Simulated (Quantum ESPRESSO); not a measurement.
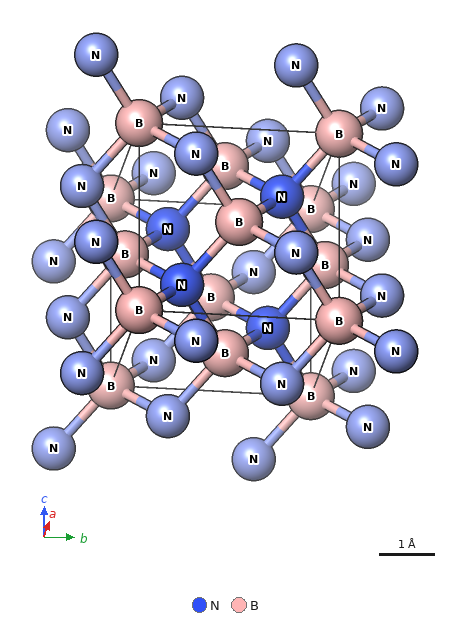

Fig. 1: The structure (ball-and-stick view of the cell 4 times as large as that of the calculation, set on its symmetry axes, seen at an oblique angle; neighbours outside the cell are drawn fainter). Near neighbours in the crystal (not all of them lie inside the picture): N has 4 B at 1.59 Å; B has 4 N at 1.59 Å.

Run report: BN, single-point calculation (part 1 of 2)

The run: single-point calculation of BN (2 atoms in the cell). Method and program: Kohn-Sham DFT of a periodic cell, PBE with D3(BJ), PseudoDojo 0.4.1 SR PBE standard, no spin polarisation (Quantum ESPRESSO 7.5).

The structure derives from a Materials Project entry. The volume is scaled by 1.04.

Input file
```
&CONTROL
  calculation = 'scf'
  prefix = 'pwscf'
  outdir = './tmp'
  pseudo_dir = './pseudo'
  tprnfor = .true.
  tstress = .true.
  disk_io = 'nowf'
/
&SYSTEM
  ibrav = 0
  nat = 2
  ntyp = 2
  ecutwfc = 84
  nbnd = 9
  occupations = 'smearing'
  smearing = 'fd'
  degauss = 0.00367493
  vdw_corr = 'grimme-d3'
  dftd3_version = 4
/
&ELECTRONS
  conv_thr = 4d-10
  electron_maxstep = 120
  mixing_beta = 0.5
/
ATOMIC_SPECIES
N     14.0070 N.upf
B     10.8100 B.upf
CELL_PARAMETERS angstrom
   0.0000000000    1.8368590123    1.8368590123
   1.8368590123    0.0000000000    1.8368590123
   1.8368590123    1.8368590123    0.0000000000
ATOMIC_POSITIONS crystal
N      0.2500000000    0.2500000000    0.2500000000
B      0.0000000000    0.0000000000    0.0000000000
K_POINTS automatic
13 13 13 0 0 0
```

Launched with:
```bash
OMP_NUM_THREADS=1 pw.x -in pw.in > pw.out
```

The program's output
```
This program is part of the open-source Quantum ESPRESSO suite
     for quantum simulation of materials; please cite
         "P. Giannozzi et al., J. Phys.:Condens. Matter 21 395502 (2009);
         "P. Giannozzi et al., J. Phys.:Condens. Matter 29 465901 (2017);
         "P. Giannozzi et al., J. Chem. Phys. 152 154105 (2020);
          URL
     in publications or presentations arising from this work. More details at

     Message from routine setup:
     using ibrav=0 with symmetry is DISCOURAGED, use correct ibrav instead

     G-vector sticks info
     --------------------
     sticks:   dense  smooth     PW     G-vecs:    dense   smooth      PW
     Sum         559     559    169                 8657     8657    1471

     Using Slab Decomposition

     bravais-lattice index     =            0
     lattice parameter (alat)  =       4.9090  a.u.
     unit-cell volume          =      83.6477 (a.u.)^3
     number of atoms/cell      =            2
     number of atomic types    =            2
     number of electrons       =         8.00
     number of Kohn-Sham states=            9
     kinetic-energy cutoff     =      84.0000  Ry
     charge density cutoff     =     336.0000  Ry
     scf convergence threshold =      4.0E-10
     mixing beta               =       0.5000
     number of iterations used =            8  plain     mixing
     Exchange-correlation= PBE
                           (   1   4   3   4   0   0   0)

     celldm(1)=   4.908962  celldm(2)=   0.000000  celldm(3)=   0.000000
     celldm(4)=   0.000000  celldm(5)=   0.000000  celldm(6)=   0.000000

     crystal axes: (cart. coord. in units of alat)
               a(1) = (   0.000000   0.707107   0.707107 )
               a(2) = (   0.707107   0.000000   0.707107 )
               a(3) = (   0.707107   0.707107   0.000000 )

     reciprocal axes: (cart. coord. in units 2 pi/alat)
               b(1) = ( -0.707107  0.707107  0.707107 )
               b(2) = (  0.707107 -0.707107  0.707107 )
               b(3) = (  0.707107  0.707107 -0.707107 )

     PseudoPot. # 1 for N  read from file:
     N.upf
     Pseudo is Norm-conserving + core correction, Zval =  5.0
     Generated using ONCVPSP code by D. R. Hamann
     Using radial grid of 1058 points,  4 beta functions with:
                l(1) =   0
                l(2) =   0
                l(3) =   1
                l(4) =   1

     PseudoPot. # 2 for B  read from file:
     B.upf
     Pseudo is Norm-conserving + core correction, Zval =  3.0
     Generated using ONCVPSP code by D. R. Hamann
     Using radial grid of 1534 points,  4 beta functions with:
                l(1) =   0
                l(2) =   0
                l(3) =   1
                l(4) =   1

     atomic species   valence    mass     pseudopotential
     N                 5.00    14.00700     N ( 1.00)
     B                 3.00    10.81000     B ( 1.00)

     24 Sym. Ops. (no inversion) found

   Cartesian axes

     site n.     atom                  positions (alat units)
         1        N      tau(   1) = (   0.3535534   0.3535534   0.3535534  )
         2        B      tau(   2) = (   0.0000000   0.0000000   0.0000000  )

     --------------------------------------------
     DFT-D3 Dispersion Correction (3-body terms):
     --------------------------------------------
       Reference C6 values for interpolation:

         atom   Coordination number   C6
         B          0.000           214.36
         B          0.971           150.74
         B          1.944           106.23
         B          2.913            62.89
         B          4.586            56.06
         N          0.000            50.54
         N          0.994            44.25
         N          2.014            39.35
         N          2.990            31.16

       Values used:

         atom   Coordination number  R0_AB[au]  C6      C8
         N          4.133            2.478     31.16    687.49
         B          4.390            3.039     56.06   2233.96

         Molecular C6 ( Ry / a.u.^6 ) =       169.58

     number of k points=    84  Fermi-Dirac smearing, width (Ry)=  0.0037
                       cart. coord. in units 2pi/alat
        k(    1) = (   0.0000000   0.0000000   0.0000000), wk =   0.0009103
        k(    2) = (   0.0543928   0.0543928  -0.0543928), wk =   0.0072827
        k(    3) = (   0.1087857   0.1087857  -0.1087857), wk =   0.0072827
        k(    4) = (   0.1631785   0.1631785  -0.1631785), wk =   0.0072827
        k(    5) = (   0.2175713   0.2175713  -0.2175713), wk =   0.0072827
        k(    6) = (   0.2719641   0.2719641  -0.2719641), wk =   0.0072827
        k(    7) = (   0.3263570   0.3263570  -0.3263570), wk =   0.0072827
        k(    8) = (   0.1087857  -0.0000000   0.0000000), wk =   0.0054620
        k(    9) = (   0.1631785   0.0543928  -0.0543928), wk =   0.0218480
        k(   10) = (   0.2175713   0.1087857  -0.1087857), wk =   0.0218480
        k(   11) = (   0.2719641   0.1631785  -0.1631785), wk =   0.0218480
        k(   12) = (   0.3263570   0.2175713  -0.2175713), wk =   0.0218480
        k(   13) = (   0.3807498   0.2719641  -0.2719641), wk =   0.0218480
        k(   14) = (  -0.2719641  -0.3807498   0.3807498), wk =   0.0218480
        k(   15) = (  -0.2175713  -0.3263570   0.3263570), wk =   0.0218480
        k(   16) = (  -0.1631785  -0.2719641   0.2719641), wk =   0.0218480
        k(   17) = (  -0.1087857  -0.2175713   0.2175713), wk =   0.0218480
        k(   18) = (  -0.0543928  -0.1631785   0.1631785), wk =   0.0218480
        k(   19) = (   0.0000000  -0.1087857   0.1087857), wk =   0.0109240
        k(   20) = (   0.2175713  -0.0000000   0.0000000), wk =   0.0054620
        k(   21) = (   0.2719641   0.0543928  -0.0543928), wk =   0.0218480
        k(   22) = (   0.3263570   0.1087857  -0.1087857), wk =   0.0218480
        k(   23) = (   0.3807498   0.1631785  -0.1631785), wk =   0.0218480
        k(   24) = (   0.4351426   0.2175713  -0.2175713), wk =   0.0218480
        k(   25) = (  -0.2175713  -0.4351426   0.4351426), wk =   0.0218480
        k(   26) = (  -0.1631785  -0.3807498   0.3807498), wk =   0.0218480
        k(   27) = (  -0.1087857  -0.3263570   0.3263570), wk =   0.0218480
        k(   28) = (  -0.0543928  -0.2719641   0.2719641), wk =   0.0218480
        k(   29) = (   0.0000000  -0.2175713   0.2175713), wk =   0.0109240
        k(   30) = (   0.3263570  -0.0000000   0.0000000), wk =   0.0054620
        k(   31) = (   0.3807498   0.0543928  -0.0543928), wk =   0.0218480
        k(   32) = (   0.4351426   0.1087857  -0.1087857), wk =   0.0218480
        k(   33) = (   0.4895355   0.1631785  -0.1631785), wk =   0.0218480
        k(   34) = (  -0.1631785  -0.4895355   0.4895355), wk =   0.0218480
        k(   35) = (  -0.1087857  -0.4351426   0.4351426), wk =   0.0218480
        k(   36) = (  -0.0543928  -0.3807498   0.3807498), wk =   0.0218480
        k(   37) = (   0.0000000  -0.3263570   0.3263570), wk =   0.0109240
        k(   38) = (   0.4351426  -0.0000000   0.0000000), wk =   0.0054620
        k(   39) = (   0.4895355   0.0543928  -0.0543928), wk =   0.0218480
        k(   40) = (   0.5439283   0.1087857  -0.1087857), wk =   0.0218480
        k(   41) = (  -0.1087857  -0.5439283   0.5439283), wk =   0.0218480
        k(   42) = (  -0.0543928  -0.4895355   0.4895355), wk =   0.0218480
        k(   43) = (   0.0000000  -0.4351426   0.4351426), wk =   0.0109240
        k(   44) = (   0.5439283  -0.0000000   0.0000000), wk =   0.0054620
        k(   45) = (   0.5983211   0.0543928  -0.0543928), wk =   0.0218480
        k(   46) = (  -0.0543928  -0.5983211   0.5983211), wk =   0.0218480
        k(   47) = (   0.0000000  -0.5439283   0.5439283), wk =   0.0109240
        k(   48) = (   0.6527140  -0.0000000   0.0000000), wk =   0.0054620
        k(   49) = (   0.0000000  -0.6527140   0.6527140), wk =   0.0109240
        k(   50) = (   0.2175713   0.1087857   0.0000000), wk =   0.0218480
        k(   51) = (   0.2719641   0.1631785  -0.0543928), wk =   0.0436959
        k(   52) = (   0.3263570   0.2175713  -0.1087857), wk =   0.0436959
        k(   53) = (   0.3807498   0.2719641  -0.1631785), wk =   0.0436959
        k(   54) = (  -0.2719641  -0.3807498   0.4895355), wk =   0.0436959
        k(   55) = (   0.3263570   0.1087857   0.0000000), wk =   0.0218480
        k(   56) = (   0.3807498   0.1631785  -0.0543928), wk =   0.0436959
        k(   57) = (   0.4351426   0.2175713  -0.1087857), wk =   0.0436959
        k(   58) = (  -0.2175713  -0.4351426   0.5439283), wk =   0.0436959
        k(   59) = (  -0.1631785  -0.3807498   0.4895355), wk =   0.0436959
        k(   60) = (  -0.1087857  -0.3263570   0.4351426), wk =   0.0436959
        k(   61) = (  -0.0543928  -0.2719641   0.3807498), wk =   0.0436959
        k(   62) = (   0.0000000  -0.2175713   0.3263570), wk =   0.0218480
        k(   63) = (   0.4351426   0.1087857   0.0000000), wk =   0.0218480
        k(   64) = (   0.4895355   0.1631785  -0.0543928), wk =   0.0436959
        k(   65) = (  -0.1631785  -0.4895355   0.5983211), wk =   0.0436959
        k(   66) = (  -0.1087857  -0.4351426   0.5439283), wk =   0.0436959
        k(   67) = (  -0.0543928  -0.3807498   0.4895355), wk =   0.0436959
        k(   68) = (   0.0000000  -0.3263570   0.4351426), wk =   0.0218480
        k(   69) = (   0.5439283   0.1087857   0.0000000), wk =   0.0218480
        k(   70) = (  -0.1087857  -0.5439283   0.6527140), wk =   0.0436959
        k(   71) = (  -0.0543928  -0.4895355   0.5983211), wk =   0.0436959
        k(   72) = (   0.0000000  -0.4351426   0.5439283), wk =   0.0218480
        k(   73) = (  -0.0543928  -0.5983211   0.7071068), wk =   0.0218480
        k(   74) = (   0.0000000  -0.5439283   0.6527140), wk =   0.0218480
        k(   75) = (   0.4351426   0.2175713   0.0000000), wk =   0.0218480
        k(   76) = (  -0.2175713  -0.4351426   0.6527140), wk =   0.0436959
        k(   77) = (  -0.1631785  -0.3807498   0.5983211), wk =   0.0436959
        k(   78) = (  -0.1631785  -0.4895355   0.7071068), wk =   0.0218480
        k(   79) = (  -0.1087857  -0.4351426   0.6527140), wk =   0.0436959
        k(   80) = (  -0.0543928  -0.3807498   0.5983211), wk =   0.0436959
        k(   81) = (   0.0000000  -0.3263570   0.5439283), wk =   0.0218480
        k(   82) = (  -0.0543928  -0.4895355   0.7071068), wk =   0.0218480
        k(   83) = (   0.0000000  -0.4351426   0.6527140), wk =   0.0218480
        k(   84) = (  -0.0543928  -0.3807498   0.7071068), wk =   0.0218480

     Dense  grid:     8657 G-vectors     FFT dimensions: (  30,  30,  30)

     Initial potential from superposition of free atoms

     starting charge       7.9997, renormalised to       8.0000
     Starting wfcs are    8 randomized atomic wfcs +    1 random wfcs

     Self-consistent Calculation

     iteration #  1     ecut=    84.00 Ry     beta= 0.50
     Davidson diagonalization with overlap
     ethr =  1.00E-02,  avg # of iterations =  5.3

     total energy              =     -26.79042524 Ry
     estimated scf accuracy    <       0.20539740 Ry

     iteration #  2     ecut=    84.00 Ry     beta= 0.50
     Davidson diagonalization with overlap
     ethr =  2.57E-03,  avg # of iterations =  1.1

     total energy              =     -26.82851108 Ry
     estimated scf accuracy    <       0.02192422 Ry

     iteration #  3     ecut=    84.00 Ry     beta= 0.50
     Davidson diagonalization with overlap
     ethr =  2.74E-04,  avg # of iterations =  1.1

     total energy              =     -26.83065918 Ry
     estimated scf accuracy    <       0.00334775 Ry

     iteration #  4     ecut=    84.00 Ry     beta= 0.50
     Davidson diagonalization with overlap
     ethr =  4.18E-05,  avg # of iterations =  1.4

     total energy              =     -26.83079127 Ry
     estimated scf accuracy    <       0.00005222 Ry

     iteration #  5     ecut=    84.00 Ry     beta= 0.50
     Davidson diagonalization with overlap
     ethr =  6.53E-07,  avg # of iterations =  3.6

     total energy              =     -26.83080272 Ry
     estimated scf accuracy    <       0.00000711 Ry

     iteration #  6     ecut=    84.00 Ry     beta= 0.50
     Davidson diagonalization with overlap
     ethr =  8.89E-08,  avg # of iterations =  1.0

     total energy              =     -26.83080401 Ry
     estimated scf accuracy    <       0.00000002 Ry

     iteration #  7     ecut=    84.00 Ry     beta= 0.50
     Davidson diagonalization with overlap
     ethr =  2.02E-10,  avg # of iterations =  3.2

     total energy              =     -26.83080403 Ry
     estimated scf accuracy    <       0.00000002 Ry

     iteration #  8     ecut=    84.00 Ry     beta= 0.50
     Davidson diagonalization with overlap
     ethr =  2.02E-10,  avg # of iterations =  1.0

     End of self-consistent calculation

          k = 0.0000 0.0000 0.0000 (  1067 PWs)   bands (ev):

    -9.2750  10.3987  10.3987  10.3987  19.0401  19.0401  19.0401  19.9880
    34.2475

          k = 0.0544 0.0544-0.0544 (  1085 PWs)   bands (ev):

    -9.1366   9.6384  10.2516  10.2516  19.1481  19.2624  19.2624  20.5197
    34.1656

          k = 0.1088 0.1088-0.1088 (  1080 PWs)   bands (ev):

    -8.7259   7.8404   9.8824   9.8824  19.3295  19.8018  19.8018  21.7559
    33.8492

          k = 0.1632 0.1632-0.1632 (  1089 PWs)   bands (ev):

    -8.0597   5.6687   9.4338   9.4338  19.5348  20.3755  20.3755  23.0538
    33.3798

          k = 0.2176 0.2176-0.2176 (  1089 PWs)   bands (ev):

    -7.1795   3.4999   9.0236   9.0236  19.7335  20.7479  20.7479  24.0907
    33.0563

          k = 0.2720 0.2720-0.2720 (  1089 PWs)   bands (ev):

    -6.1928   1.5956   8.7219   8.7219  19.8865  20.8843  20.8843  24.7768
    33.0251

          k = 0.3264 0.3264-0.3264 (  1086 PWs)   bands (ev):

    -5.4068   0.3356   8.5639   8.5639  19.9679  20.9010  20.9010  25.1118
    33.1652

          k = 0.1088-0.0000 0.0000 (  1086 PWs)   bands (ev):

    -9.0905   9.8892   9.9529   9.9529  18.7208  19.6354  19.6354  20.5605
    33.2135

          k = 0.1632 0.0544-0.0544 (  1080 PWs)   bands (ev):
```

Timing: the PBE+D3(BJ) single point behind this (2 atoms in its input) needed 13 s (wall time) on one thread of Arm Neoverse V2. The host was shared with other jobs, which can slow a run.
